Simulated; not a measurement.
# SnO2 (Pa-3): band structure with RPBE

Aim: the band structure of SnO2 with RPBE.

All numbers are computed with an electronic-structure code; they aren't measurements. Logs are shortened: lines on timing, memory, paths and dates and some standing lists are left out, and cuts for length are marked.

## Step 1: Starting point

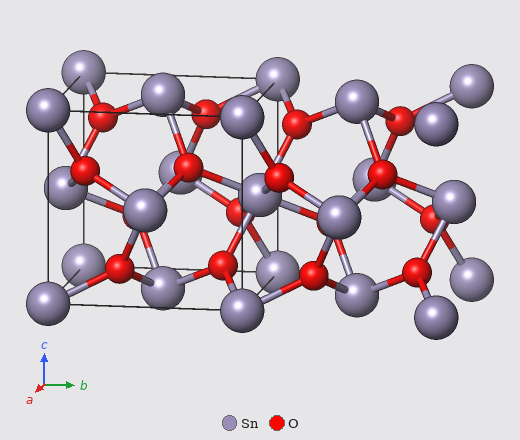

The structure, seen slightly off an axis (tin purple, oxygen red).

Measurements of this composition are mostly on another form, of space group No. 136.

## Step 2: Band structure, RPBE

The input, input.yaml:

```yaml
crystal:
  lattice:
    - [5.175256, 0.0, 0.0]
    - [0.0, 5.175256, 0.0]
    - [0.0, 0.0, 5.175256]
  atoms:
    - { symbol: Sn, position: [0.0, 0.0, 0.0] }
    - { symbol: Sn, position: [0.5, 0.0, 0.5] }
    - { symbol: Sn, position: [0.5, 0.5, 0.0] }
    - { symbol: Sn, position: [0.0, 0.5, 0.5] }
    - { symbol: O, position: [0.661098, 0.838902, 0.161098] }
    - { symbol: O, position: [0.838902, 0.161098, 0.661098] }
    - { symbol: O, position: [0.161098, 0.661098, 0.838902] }
    - { symbol: O, position: [0.338902, 0.338902, 0.338902] }
    - { symbol: O, position: [0.661098, 0.661098, 0.661098] }
    - { symbol: O, position: [0.838902, 0.338902, 0.161098] }
    - { symbol: O, position: [0.161098, 0.838902, 0.338902] }
    - { symbol: O, position: [0.338902, 0.161098, 0.838902] }
hamiltonian:
  xc: rpbe
  pseudopotentials: { kind: paw }
kpoints:
  mp_grid: { grid: [5, 5, 5] }
  band_path:
    path:
      - [[0.0, 0.0, 0.0], [0.0, 0.5, 0.0], [0.5, 0.5, 0.0], [0.0, 0.0, 0.0], [0.5, 0.5, 0.5], [0.0, 0.5, 0.0]]
      - [[0.5, 0.5, 0.0], [0.5, 0.5, 0.5]]
    npoints: 10
scf:
  occupations: { method: fermi_dirac, width: 0.05 }
  n_extra_bands: 30
output:
  forces: true
  stress: true
  eigenvalues: true
  fatbands: false
```

Potentials or basis: built-in PAW.

Run with:

```console
dft run input.yaml --threads 4 --pin off --max-ram 11264MiB --backend cpu --events-out ev --progress --plain --runs-dir out
```

Log:

```text
Warning: RAYON_NUM_THREADS=4 ignored (pool sized by the plan → 4); use --threads N
scf.n_extra_bands = 30 over 52 filled bands (N_el = 104.0): the run solves 82 bands
Engine: dft, aarch64-unknown-linux-gnu
Pseudopotentials: kind: paw
Pseudopotential: Sn, paw, valence charge 14, recommended cutoff 420 eV (normal), Sn.paw
Pseudopotential: O, paw, valence charge 6, recommended cutoff 420 eV (normal), O.paw
Functional definition: RPBE
  parameter kappa = 0.804
  parameter beta = 0.06672455060314922
  exchange = rpbe_x(kappa = kappa, mu = beta*pi^2/3)
  correlation = pbe_c(beta = beta)
Crystal: 12 atoms, lattice volume = 138.610 Å³
Basis set: ecut = 420 eV, 2721 PW (Γ), exchange–correlation on 72×72×72 points (8 copies of the dense FFT grid, shifted against one another)
Bands: 82, of which v1, the nominal top of the filled ones, is band 52 counted from 1 (51 counted from 0)
Symmetry: 24 space group operations
Space group: Pa-3 (ITA 205), of the structure as read, at distance tolerance 5.2e-5 Å
k-points: 11 of 125
Non-local potential: Sn, projectors of the file, l = 0: 2, l = 1: 2, l = 2: 2, l = 3: 2
Non-local potential: O, projectors of the file, l = 0: 2, l = 1: 2, l = 2: 1
PAW form: soft (Blöchl's): semilocal exchange-correlation on the pseudo side does not see the compensation charge
PAW frozen core: Sn, regenerated for the run's functional, and the local potential with it (the file was generated under x = pbe(κ = 0.804, μ = 0.2195149727645171), c = pbe(β = 0.06672455060314922))
PAW frozen core: O, regenerated for the run's functional, and the local potential with it (the file was generated under x = pbe(κ = 0.804, μ = 0.2195149727645171), c = pbe(β = 0.06672455060314922))
PAW one-centre angular grid: Sn, 590 points (default); XC on 64 Gauss nodes
PAW one-centre angular grid: O, 110 points (default); XC on 64 Gauss nodes
Initial density: superposition of atomic densities (neutral atoms: chi_scale 0, normalization atom), corrected by the library's trained network
Initial wavefunctions: pseudopotential atomic-orbital guess
Functional: x = rpbe, c = pbe(β = 0.06672455060314922)
SCF iter   1: F=—  HF=-28682.496666 eV  |F-HF|=—  |Δ(HF+E_count)|=         —  Δρ=3.95e-3  dr2=1.38e-2  ethr=1.77e-3  ⟨swp⟩=5.5  Hψ=3926  notcnv=0  defer=141
preconditioner: auto → Resta (q_TF=auto, 2.601 Å⁻¹)  ε∞=2.9  [insulator: Δε(μ)=0.657 eV  Ē_g=23.514 eV  σ=0.050 eV  W_gap=0.99  n_scr=32 (ndim 8)  ℏωp=32.2 eV  f_vac=0.000  D(μ)=0.01/eV (n_scr^D=0)  ε∞_Penn≈2.9]
SCF iter   2: F=—  HF=-28682.495610 eV  |F-HF|=—  |Δ(HF+E_count)|=   1.06e-3  Δρ=2.14e-3  dr2=4.99e-3  ethr=1.33e-5  ⟨swp⟩=2.3  Hψ=1515  notcnv=0  defer=197
SCF iter   3: F=—  HF=-28682.495503 eV  |F-HF|=—  |Δ(HF+E_count)|=   1.06e-4  Δρ=4.31e-4  dr2=1.25e-4  ethr=4.80e-6  ⟨swp⟩=2.0  Hψ=845  notcnv=0  defer=197
SCF iter   4: F=—  HF=-28682.495502 eV  |F-HF|=—  |Δ(HF+E_count)|=   1.87e-6  Δρ=8.63e-5  dr2=4.64e-6  ethr=1.20e-7  ⟨swp⟩=2.0  Hψ=1173  notcnv=0  defer=197
SCF iter   5: F=—  HF=-28682.495367 eV  |F-HF|=—  |Δ(HF+E_count)|=   1.35e-4  Δρ=1.86e-5  dr2=4.62e-7  ethr=4.46e-9  ⟨swp⟩=2.0  Hψ=1198  notcnv=0  defer=197
SCF iter   6: F=-28682.495367 eV  HF=-28682.495367 eV  |F-HF|=1.40e-8  |Δ(HF+E_count)|=   2.80e-7  Δρ=3.52e-6  dr2=1.72e-8  ethr=9.62e-11  ⟨swp⟩=14.4  Hψ=5575  notcnv=0
SCF 1 converged in 6 iterations: F = -28682.495367 eV  dr2 = 1.72e-8
NSCF: frozen V_eff on 62 k-points
SCF converged after 6 iterations
Free energy (F): -28682.495367 eV
Harris-Foulkes:  -28682.495367 eV  (|F-HF|=1.40e-8)
Internal energy: -28682.495217 eV  (E = F + TS)
E sigma→0 (E₀):  -28682.495292 eV
Entropy (-TS):   -0.000150 eV (-0.013 meV/atom)
Fermi energy:    10.609078 eV
--- Per-component energies (eV) ---
  E_band       = -145.800563
  E_kinetic    = 2158.152314
  E_local      = -4990.544131  (includes V_loc(G=0)·N_el)
  E_nonlocal   = 257.786727
  E_hartree    = 2662.175034
  E_xc         = -2112.832658
  E_vxc        = -1123.296491  (∫ρ·V_xc dr)
  E_paw        = -17898.767277  (= ΣΔE_a)
  E_vpaw       = -1772.264936  (= ΣTr[D̂ρ^β])
  E_aug_tail   = 0.019274  (compensation charges beyond the density's cutoff)
  E_ewald      = -8758.422399
  E_core_change = -0.062101  (= ΣΔE_core)
  E_smearing   = -0.000150  (= −TS)
  E_closure    = 0.000000  (closes the sum)
  Σ components = -28682.495367   (vs F -28682.495367, Δ=0.00e0)
--- Forces (eV/Å), atoms counted from 1 ---
  atom   1  Sn     0.00000000    -0.00000000    -0.00000000
  atom   2  Sn     0.00000000    -0.00000000    -0.00000000
  atom   3  Sn     0.00000000    -0.00000000     0.00000000
  atom   4  Sn     0.00000000    -0.00000000     0.00000000
  atom   5  O     -0.00844997     0.00844997    -0.00844997
  atom   6  O      0.00844997    -0.00844997    -0.00844997
  atom   7  O     -0.00844997    -0.00844997     0.00844997
  atom   8  O      0.00844997     0.00844997     0.00844997
  atom   9  O     -0.00844997    -0.00844997    -0.00844997
  atom  10  O      0.00844997     0.00844997    -0.00844997
  atom  11  O     -0.00844997     0.00844997     0.00844997
  atom  12  O      0.00844997    -0.00844997     0.00844997
  max |Σ_I F_I| component: 1.21e-17 eV/Å
--- Stress (GPa, compression-positive) ---
        3.658414      -0.000000       0.000000
       -0.000000       3.658414       0.000000
        0.000000       0.000000       3.658414
  P = ⅓ Tr σ = 3.6584 GPa (36.584 kbar)
--- Band table (eV; the first three rows and the last of 11) ---
  k-point 0: bands = ["-10.6720", "-10.6720", "-10.6720", "-9.9964", "-9.9964", "-9.9964", "-9.9455", "-9.9455", "-9.9091", "-9.8918", "-9.8918", "-9.8918", "-9.8244", "-9.8244", "-9.8244", "-9.7635", "-9.7635", "-9.7635", "-9.7557", "-9.7557", "-8.5090", "-6.9445", "-6.9445", "-6.9445", "-5.9991", "-5.2631", "-5.2631", "-5.2631", "3.2514", "3.2514", "3.2514", "5.1853", "5.1853", "5.1853", "5.5516", "5.5516", "7.7526", "7.7526", "7.7526", "8.1716", "8.1716", "8.1716", "8.5181", "9.1832", "9.1832", "9.1832", "9.4856", "9.4856", "9.9209", "10.1370", "10.1370", "10.1370", "10.8294", "16.0166", "16.0166", "16.0166", "17.6621", "17.6621", "17.6621", "18.8651", "18.8651", "18.8651", "19.0492", "21.6746", "21.6746", "22.7568", "22.7568", "22.7568", "22.9586", "22.9586", "22.9586", "24.5692", "24.5905", "24.5905", "24.5905", "27.7647", "27.7647", "27.7647", "28.9469", "28.9469", "29.5147", "29.5147"]
  k-point 1: bands = ["-10.6300", "-10.6277", "-10.6175", "-10.0437", "-10.0294", "-10.0282", "-9.9881", "-9.9452", "-9.9095", "-9.9042", "-9.8908", "-9.8882", "-9.8396", "-9.8361", "-9.8239", "-9.7753", "-9.7717", "-9.7702", "-9.7652", "-9.7597", "-8.4011", "-7.1494", "-6.7921", "-6.7549", "-5.9876", "-5.3956", "-5.3400", "-5.2955", "3.0453", "3.1144", "3.5815", "5.2321", "5.3016", "5.4975", "5.5138", "5.9984", "7.4046", "7.4324", "7.4608", "8.0169", "8.2878", "8.3592", "8.4752", "8.9265", "9.1583", "9.2764", "9.4179", "9.4232", "9.7468", "10.0455", "10.0809", "10.1610", "11.8323", "15.5091", "15.5260", "15.8136", "17.8315", "17.9891", "18.2263", "18.8106", "18.8900", "19.0387", "19.2307", "21.1457", "21.7464", "22.5390", "22.5973", "22.7149", "22.9383", "23.0900", "23.1985", "24.6475", "24.7276", "24.8741", "25.4293", "26.2580", "27.3742", "27.5611", "27.8976", "28.5398", "29.5846", "29.7829"]
  k-point 2: bands = ["-10.5346", "-10.5313", "-10.4629", "-10.2410", "-10.1527", "-10.1458", "-9.9686", "-9.9512", "-9.9158", "-9.9000", "-9.8923", "-9.8852", "-9.8383", "-9.8364", "-9.8169", "-9.7992", "-9.7863", "-9.7845", "-9.7680", "-9.7666", "-8.0828", "-7.6125", "-6.4327", "-6.2962", "-6.0902", "-5.7779", "-5.4319", "-5.3771", "2.8294", "2.8820", "4.4690", "5.3368", "5.3746", "5.4207", "6.2335", "6.4128", "6.6579", "6.9883", "7.0130", "7.7986", "8.3094", "8.5635", "8.6829", "8.7903", "8.8481", "9.0898", "9.4272", "9.5503", "9.6672", "9.8698", "10.1691", "10.1943", "13.2335", "14.5078", "15.0910", "15.3365", "17.9919", "18.1036", "18.7112", "18.9301", "19.2945", "19.5981", "19.9155", "20.2300", "21.8717", "21.8990", "22.0963", "22.5082", "23.4882", "23.5035", "23.5579", "24.5630", "24.9673", "24.9713", "25.6988", "26.0526", "26.0664", "26.8868", "27.4363", "28.1814", "29.3563", "29.8793"]
  k-point 10: bands = ["-10.5559", "-10.5108", "-10.5108", "-10.4974", "-10.0234", "-10.0234", "-9.9621", "-9.9621", "-9.9097", "-9.9097", "-9.9085", "-9.9064", "-9.8002", "-9.8002", "-9.7923", "-9.7881", "-9.7881", "-9.7839", "-9.7839", "-9.7823", "-7.2446", "-6.9279", "-6.8604", "-6.8604", "-6.0006", "-5.9842", "-5.9842", "-5.7752", "3.9688", "3.9688", "4.0606", "4.3993", "6.2239", "6.2891", "6.2891", "6.5592", "6.5913", "6.5913", "6.9773", "6.9773", "8.2726", "8.2726", "8.5678", "8.7882", "9.0172", "9.0172", "9.2240", "9.2240", "9.6282", "9.6314", "9.7040", "9.7040", "14.9130", "15.1564", "15.1564", "15.2017", "17.5299", "17.7649", "17.7649", "17.8459", "20.9707", "21.0364", "21.0364", "21.5219", "21.6331", "21.6331", "21.9361", "21.9361", "23.0247", "23.0247", "23.3321", "23.3321", "24.3006", "24.5735", "24.5735", "24.6095", "26.6014", "27.1122", "27.1755", "27.1755", "29.7629", "29.7629"]
```

Run time: 8.9 s. Hardware: 4 threads of Arm Neoverse V1, shared host; peak memory 0.7 GiB.

Results:

| Item | Value |
| --- | --- |
| Free energy | -28682.4954 eV |
| Pressure | 3.7 GPa |
| Largest force | 0.015 eV/Å |
| Band gap on the k mesh | 0.64 eV, indirect (least direct gap 0.69 eV) |
| Band gap along the path | 0.63 eV, indirect (least direct gap 0.69 eV) |

Forces on the atoms (eV/Å):
```
Sn   0.000  0.000  0.000
Sn   0.000  0.000  0.000
Sn   0.000  0.000  0.000
Sn   0.000  0.000  0.000
O   -0.008  0.008 -0.008
O    0.008 -0.008 -0.008
O   -0.008 -0.008  0.008
O    0.008  0.008  0.008
O   -0.008 -0.008 -0.008
O    0.008  0.008 -0.008
O   -0.008  0.008  0.008
O    0.008 -0.008  0.008
```

Levels at the corners of the path, in eV from the valence-band top:
```tsv
point	band 50	band 51	band 52	band 53	band 54	band 55
Γ	-0.06	-0.06	-0.06	0.63	5.82	5.82
X	-0.44	-0.01	-0.01	3.70	3.70	4.94
M	-0.30	-0.30	-0.30	4.58	4.58	4.58
Γ	-0.06	-0.06	-0.06	0.63	5.82	5.82
R	-0.61	-0.61	-0.61	5.06	5.06	5.06
X	-0.44	-0.01	-0.01	3.70	3.70	4.94
M	-0.30	-0.30	-0.30	4.58	4.58	4.58
R	-0.61	-0.61	-0.61	5.06	5.06	5.06
```

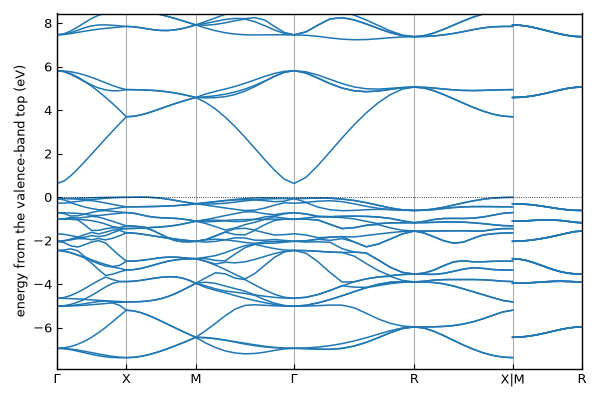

Bands along the path. Deeper bands lie below the picture.

Caveat: the pressure holds a Pulay correction of +0.8 GPa for the finite cutoff; spin-orbit coupling is left out, which moves the levels of the heavy elements; the PAW data sets come from PBE, with cores solved anew for the run's functional, which leaves a small shift of forces and pressure. RPBE gaps usually lie below the measured ones, often by a third to a half.
